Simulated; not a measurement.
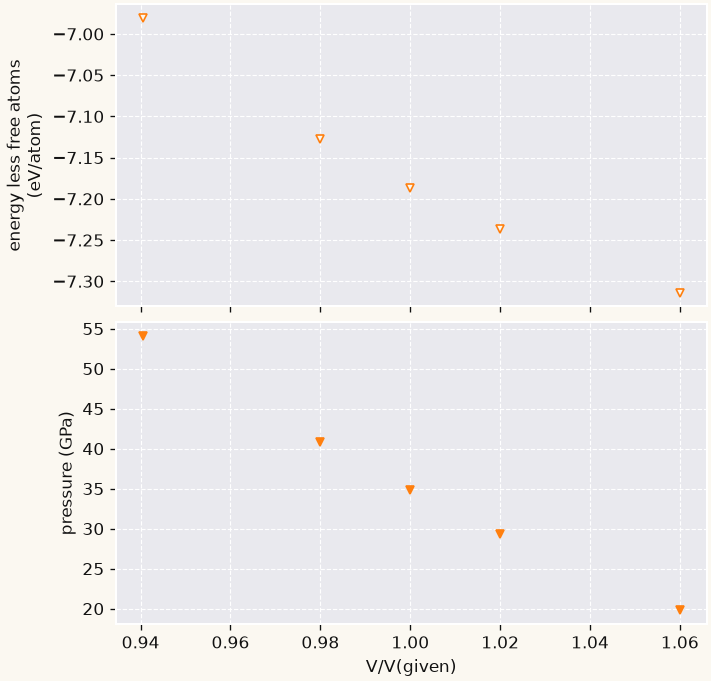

Computed with an electronic-structure code: periodic Kohn-Sham DFT of a crystal at fixed atoms, scaled to the stated factor times the given cell; pressure positive in compression, energy less spherical unpolarised free atoms. Level: PBE.

| setting | value |
| --- | --- |
| method | all-electron LAPW |
| relativity | scalar |
| k mesh | 14×14×14 |
| occupations | Fermi–Dirac |
| smearing width | 0.05 eV |
| basis error target | 0.5 (meV/atom) |
| nucleus | Gaussian |

Structure:
```xyz
2
Lattice="0.0000 2.3250 2.3250 2.3250 0.0000 2.3250 2.3250 2.3250 0.0000" Properties=species:S:1:pos:R:3 pbc="T T T"
Zr    0.0000    0.0000    0.0000
B     2.3250    2.3250    2.3250
```

**Figure.** Energy less free atoms and pressure against V/V(given) for ZrB, space group Fm-3m (No. 225).

V(given) is 12.57 Å³/atom.

The energy less free atoms falls from −6.9809 eV/atom at V/V(given) 0.941 to −7.3137 eV/atom at 1.060. The pressure falls from 54.1 GPa at V/V(given) 0.941 to 19.8 GPa at 1.060.

Note: the volumes run don't bracket the minimum of the energy, so any equilibrium value is extrapolated.

Timing: 5 timed runs behind this (inputs of 2 atoms) took 13 to 19 s of wall time each (median 14 s), on one thread (processor not recorded). The program was a development build.
